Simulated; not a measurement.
# Energy of AlCu3 along a strain of the cell

System: AlCu3 (4 atoms in the cell).
Method: DFT PBEsol, scalar-relativistic, plane waves, PAW, no spin polarisation.

The 5 runs differ only in the geometry, by a strain of the cell at fixed fractional positions. Against run 3, the strain is εxz = 0.5 η. The structure derives from a Materials Project entry.

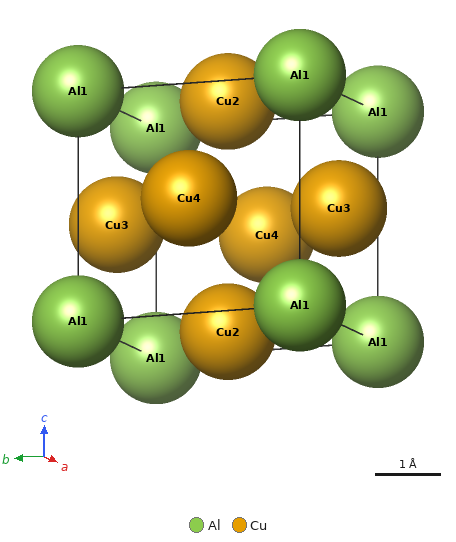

Figure 1. The structure of run 3 (spheres-only view of the cell of the calculation, seen at an oblique angle; atoms are numbered from 1 in the order of the input).

**Input of run 3**
```yaml
crystal:
  lattice:
    - [3.6318704122, 0.0, 0.0]
    - [0.0, 3.6318704122, 0.0]
    - [0.1452748165, 0.0, 3.6318704122]
  atoms:
    - { symbol: Al, position: [0.0, 0.0, 0.0] }
    - { symbol: Cu, position: [0.5, 0.5, 0.0] }
    - { symbol: Cu, position: [0.5, 0.0, 0.5] }
    - { symbol: Cu, position: [0.0, 0.5, 0.5] }
basis:
  ecutwfc: 420
kpoints:
  mp_grid: { grid: [14, 14, 14] }
hamiltonian:
  xc: pbesol
scf:
  occupations: { method: gaussian, width: 0.1 }
output:
  forces: true
  stress: true
  eigenvalues: true
```

Command:
```bash
dft run input.yaml --threads 1 --pin off --max-ram 2560MiB --backend cpu --events-out ev --progress --plain --runs-dir out
```

Lattice vectors (Å) and fractional positions of run 3:
```
   3.631870    0.000000    0.000000
   0.000000    3.631870    0.000000
   0.145275    0.000000    3.631870
Al  0.000000  0.000000  0.000000
Cu  0.500000  0.500000  0.000000
Cu  0.500000  0.000000  0.500000
Cu  0.000000  0.500000  0.500000
```

Run 4 differs from it as follows:
```diff
-    - [0.1452748165, 0.0, 3.6318704122]
+    - [0.2179122247, 0.0, 3.6318704122]
```

**Results, with one run withheld**

| run | strain parameter η (%) | free energy per atom, from the lowest run given (meV) | pressure (GPa) |
| --- | --- | --- | --- |
| 1 | −4.0000 | 0.00 | 0.03 |
| 2 | −2.0000 | 1.35 | 0.08 |
| 3 | 0.0000 | 5.53 | 0.23 |
| 4 | 2.0000 | ? | ? |
| 5 | 4.0000 | 23.23 | 0.88 |

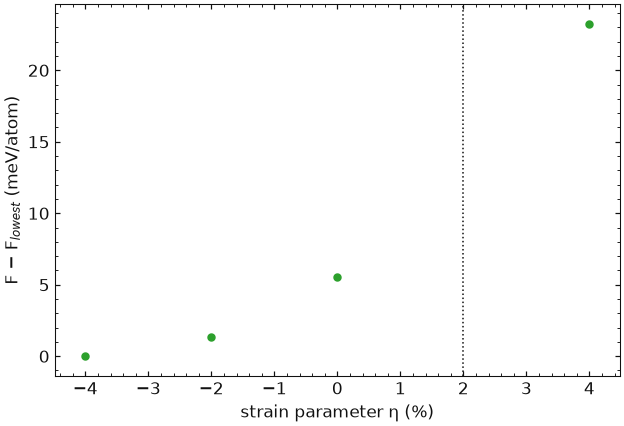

Figure 2. Free energy per atom of the runs given; the dotted line marks run 4.

What should run 4 give?

A quadratic polynomial in the coordinate, fitted to the 4 runs given, misses them by at most 0.06 meV per atom. With x = η + 0.5000, it reads F = 4.2209 + 2.522 x + 0.3779 x² (meV per atom). At run 4 it gives 12.89 meV per atom, and the run itself gives 12.82. The fit has its minimum at η = −3.8369 %.

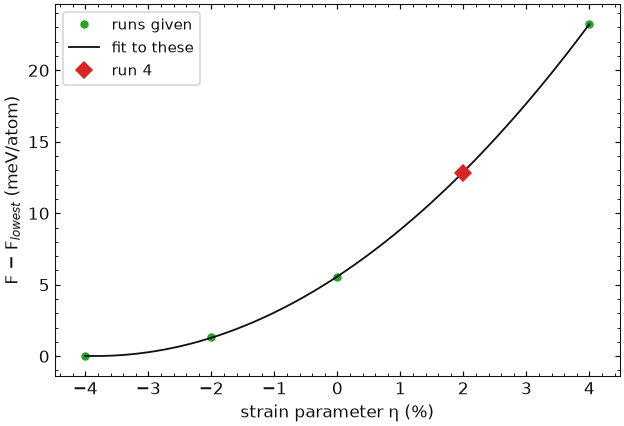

Figure 3. The fit and the withheld run.

**Output, shortened to warnings, some set-up lines, iterations and results (run 4)**
```
Basis set: ecut = 420 eV, 921 PW (Γ), exchange–correlation on 50×50×50 points (8 copies of the dense FFT grid, shifted against one another)
Symmetry: 4 space group operations
k-points: 800 of 2744
Initial density: superposition of atomic densities (neutral atoms: chi_scale 0, normalization atom), corrected by the library's trained network
[...]
SCF iter   1: F=—  HF=-20291.593199 eV  |F-HF|=—  |Δ(HF+E_count)|=         —  Δρ=1.38e-2  dr2=4.53e-2  ethr=1.77e-3  ⟨swp⟩=5.3  Hψ=101490  notcnv=0  defer=237
SCF iter   2: F=—  HF=-20291.582708 eV  |F-HF|=—  |Δ(HF+E_count)|=   1.05e-2  Δρ=8.96e-4  dr2=2.05e-4  ethr=7.55e-5  ⟨swp⟩=2.0  Hψ=51787  notcnv=0  defer=940
SCF iter   3: F=—  HF=-20291.582257 eV  |F-HF|=—  |Δ(HF+E_count)|=   4.51e-4  Δρ=1.36e-3  dr2=4.61e-4  ethr=3.41e-7  ⟨swp⟩=2.0  Hψ=51683  notcnv=0  defer=940
SCF iter   4: F=—  HF=-20291.582091 eV  |F-HF|=—  |Δ(HF+E_count)|=   1.66e-4  Δρ=3.34e-4  dr2=3.24e-5  ethr=3.41e-7  ⟨swp⟩=2.0  Hψ=39892  notcnv=0  defer=940
SCF iter   5: F=—  HF=-20291.582060 eV  |F-HF|=—  |Δ(HF+E_count)|=   3.11e-5  Δρ=8.18e-5  dr2=3.83e-6  ethr=5.39e-8  ⟨swp⟩=2.1  Hψ=39867  notcnv=0  defer=940
SCF iter   6: F=—  HF=-20291.582058 eV  |F-HF|=—  |Δ(HF+E_count)|=   1.21e-6  Δρ=3.15e-5  dr2=5.37e-7  ethr=6.39e-9  ⟨swp⟩=2.0  Hψ=38785  notcnv=0  defer=940
SCF iter   7: F=—  HF=-20291.582058 eV  |F-HF|=—  |Δ(HF+E_count)|=   2.14e-7  Δρ=2.92e-5  dr2=2.53e-7  ethr=1.67e-10  ⟨swp⟩=7.5  Hψ=133916  notcnv=0
SCF iter   8: F=-20291.582058 eV  HF=-20291.582058 eV  |F-HF|=9.24e-10  |Δ(HF+E_count)|=   7.17e-8  Δρ=3.16e-6  dr2=2.74e-9  ethr=1.67e-10  ⟨swp⟩=3.0  Hψ=103112  notcnv=0
SCF 1 converged in 8 iterations: F = -20291.582058 eV  dr2 = 2.74e-9
SCF converged after 8 iterations
Free energy (F): -20291.582058 eV
Harris-Foulkes:  -20291.582058 eV  (|F-HF|=9.24e-10)
Internal energy: -20291.576123 eV  (E = F + TS)
E sigma→0 (E₀):  -20291.579091 eV
Entropy (-TS):   -0.005935 eV (-1.484 meV/atom)
Fermi energy:    15.414642 eV
--- Per-component energies (eV) ---
  E_band       = -1153.044077
  E_kinetic    = 926.591388
  E_local      = -13911.853680  (includes V_loc(G=0)·N_el)
  E_nonlocal   = 1179.840065
  E_hartree    = 6187.759254
  E_xc         = -309.226161
  E_vxc        = -378.959556  (∫ρ·V_xc dr)
  E_paw        = -5329.511984  (= ΣΔE_a)
  E_vpaw       = -1344.181880  (= ΣTr[D̂ρ^β])
  E_aug_tail   = 0.000836  (compensation charges beyond the density's cutoff)
  E_ewald      = -9035.813585
  E_core_change = 0.637746  (= ΣΔE_core)
  E_smearing   = -0.005935  (= −TS)
  E_closure    = -0.000000  (closes the sum)
  Σ components = -20291.582058   (vs F -20291.582058, Δ=0.00e0)
--- Forces (eV/Å), atoms counted from 1 ---
  atom   1  Al     0.00000000     0.00000000     0.00000000
  atom   2  Cu     0.00000000     0.00000000    -0.00000000
  atom   3  Cu     0.00000000     0.00000000    -0.00000000
  atom   4  Cu     0.00000000     0.00000000    -0.00000000
  max |Σ_I F_I| component: 5.13e-29 eV/Å
--- Stress (GPa, compression-positive) ---
        0.427602       0.000000      -5.930286
        0.000000      -0.015168      -0.000000
       -5.930286      -0.000000       1.096536
  P = ⅓ Tr σ = 0.5030 GPa (5.030 kbar)
```

Run times: 5 timed runs behind this (PBEsol single point; inputs of 4 atoms) took 11 to 81 s of wall time each (median 71 s), on one thread of Arm Neoverse V2. The hosts were shared, and the program was a development build.
